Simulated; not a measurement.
System: Te.

Space group R-3m; the calculation finds a residual pressure of about 2 GPa at this fixed cell. No gap opens at this level; semilocal functionals can close small gaps. Spin-orbit coupling, left out here, splits and shifts the levels of such heavy elements, by tenths of an eV up to several eV. The cell comes from a database of computed structures, not from a measurement.

```
CELL_PARAMETERS angstrom
4.61181 0.00000 0.00000
-2.30590 3.99394 0.00000
0.00000 0.00000 5.07286
ATOMIC_POSITIONS crystal
Te 0.33333 0.66667 0.16667
Te 0.00000 0.00000 0.50000
Te 0.66667 0.33333 0.83333
```

The calculation used an electronic-structure code, DFT r2SCAN, scalar-relativistic, plane waves, PAW.

**Which states lie at the band edges, or at the Fermi level if it is a metal?**

The calculation finds no gap at the Fermi level (semilocal functionals can close small gaps). The states at the Fermi level: Te 5p (95 %) by Löwdin projection on a minimal orbital set.

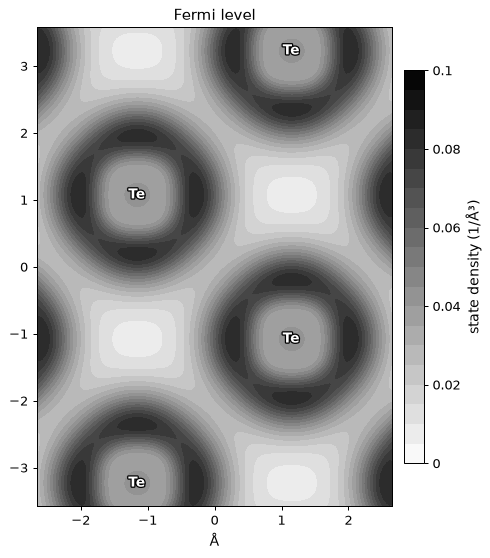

Computed densities of these states (window −0.25 to +0.25 eV about the Fermi level) on the (011̄) plane of the conventional cell.

In a PAW calculation such maps are meaningful between the atoms, not at the nuclei.

Cost: of two timed runs behind this, the shorter took 7.2 s of wall time and the longer 15 s, on one thread of Arm Neoverse N1. Launch command: `dft run input.yaml --threads 1 --pin off --max-ram 2560MiB --backend cpu --events-out ev --progress --plain --runs-dir out`. The hosts were shared, and the program was a development build.
